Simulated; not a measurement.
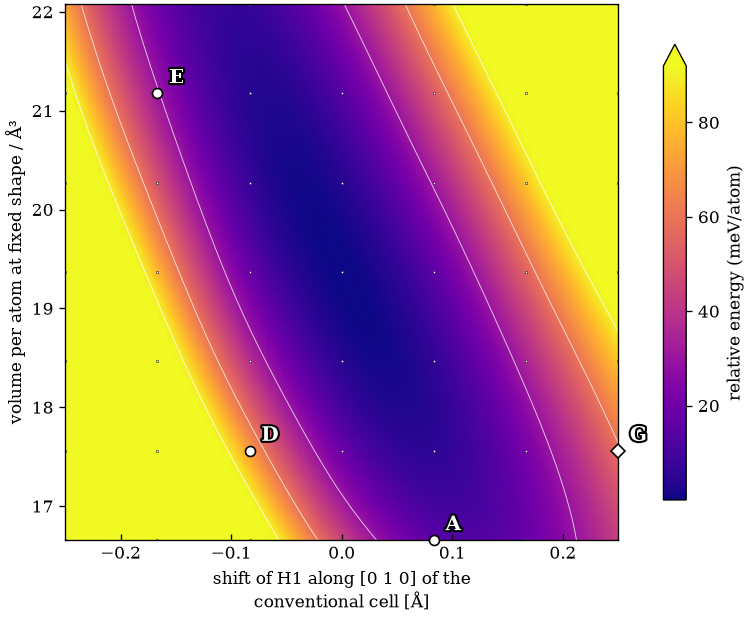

HCl (Cmc2_1, No. 36; 4 atoms in the cell). The energy is mapped over a free internal coordinate and the cell. Coordinates scanned: (1) shift of H1 along [0 1 0] of the conventional cell, Cartesian (0 −1 0), its symmetry partners moved as symmetry demands (measured in the relaxed cell); (2) volume per atom at fixed shape. Nothing is relaxed (all other coordinates fixed). The scan uses a 7 × 7 grid. Points are written as (first, second). Energies: meV/atom, counted from the lowest grid point. Computed with DFT PBE+D3(BJ), scalar-relativistic, plane waves, PAW. Settings: cutoff 520 eV, k-mesh 6×6×6, gaussian smearing 0.05 eV, no spin polarisation.

The picture shows a smooth colour map with a few white contour lines, dots at the grid points, one colour for all values above the top of the scale, lettered points. Between grid points the surface is interpolated.

**What kind of point is each of D, E: minimum, saddle, maximum or slope?**

D: on a slope; E: on a slope. (In these two coordinates alone; a stationary point may lie a little off the grid point.)

**Rank the lettered points by energy, lowest first.**

A (15 meV/atom), E (31 meV/atom), G (58 meV/atom), D (71 meV/atom).

Cost: the run behind this (4 atoms in its input) took 5.6 min on one thread of Arm Neoverse V1. The command was `dft run input.yaml --threads 1 --pin off --max-ram 2048MiB --backend cpu --events-out ev --progress --plain --runs-dir out`. The host was shared, and the program was a development build.
